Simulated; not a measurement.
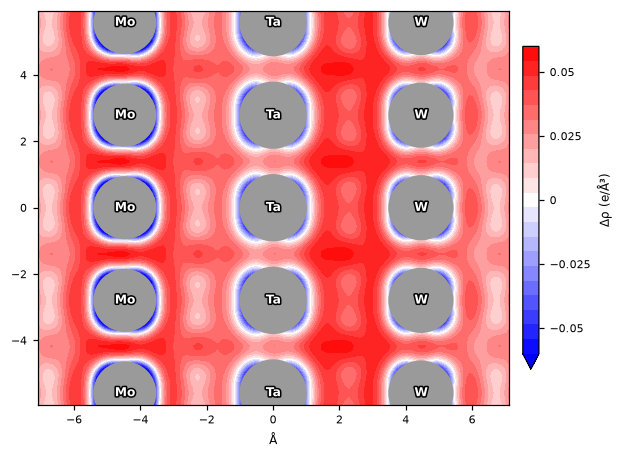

*TaMoW. Deformation density (self-consistent density less superposed neutral spherical atoms): a map on the (110) plane of the conventional cell, with grey discs over the atomic cores. Cores are masked to 1.0 Å (Ta), 1.0 Å (Mo) and 1.0 Å (W).*

Space group Fmm2; the calculation finds a residual pressure of about −11 GPa at this fixed cell. The cell comes from a database of computed structures, not from a measurement.

Computed with DFT LDA, scalar-relativistic, plane waves, PAW.

Core electrons are frozen (PAW), so the fields are smoothed inside the atomic spheres.

```cif
data_structure
_symmetry_space_group_name_H-M 'P 1'
_symmetry_Int_Tables_number 1
_cell_length_a 3.2039
_cell_length_b 4.5721
_cell_length_c 13.4937
_cell_angle_alpha 90.000
_cell_angle_beta 90.000
_cell_angle_gamma 90.000
_cell_volume 197.66
loop_
_atom_site_label
_atom_site_type_symbol
_atom_site_fract_x
_atom_site_fract_y
_atom_site_fract_z
_atom_site_occupancy
Ta1 Ta 0.00000 0.50000 0.83369 1
Ta2 Ta 0.50000 0.00000 0.83369 1
Ta3 Ta 0.00000 0.00000 0.33369 1
Ta4 Ta 0.50000 0.50000 0.33369 1
Mo1 Mo 0.00000 0.50000 0.50240 1
Mo2 Mo 0.50000 0.00000 0.50240 1
Mo3 Mo 0.00000 0.00000 0.00240 1
Mo4 Mo 0.50000 0.50000 0.00240 1
W1 W 0.00000 0.00000 0.66391 1
W2 W 0.50000 0.50000 0.66391 1
W3 W 0.00000 0.50000 0.16391 1
W4 W 0.50000 0.00000 0.16391 1
```

> Where does charge go when the atoms form this crystal?

Mo–W (2.70 Å): Δρ is +0.07 e/Å³ at the midpoint (this contact isn't in the plane drawn).
- Mo–Ta (2.78 Å): Δρ is +0.05 e/Å³ at the midpoint (this contact isn't in the plane drawn).
- Ta–Ta (2.79 Å): Δρ is +0.03 e/Å³ at the midpoint.
- Mo–Mo (2.79 Å): Δρ is +0.06 e/Å³ at the midpoint.
- Over the whole cell, outside the masked cores, the largest gain, 0.07 e/Å³, lies 1.3 Å from a molybdenum nucleus and 1.4 Å from a tungsten one, and the largest loss lies at the edge of the masked core of Mo.
- The rearranged charge, half the integral of |Δρ|, is about 0.32 e an atom.
- Bader charges: Ta +0.32, Mo −0.10 and W −0.22 e. Among metals such charges hang on how the charge between the atoms is shared out.

Run time: 2.4 min on 1 thread of Arm Neoverse N1, with other jobs on the host, peak memory 0.7 GiB.
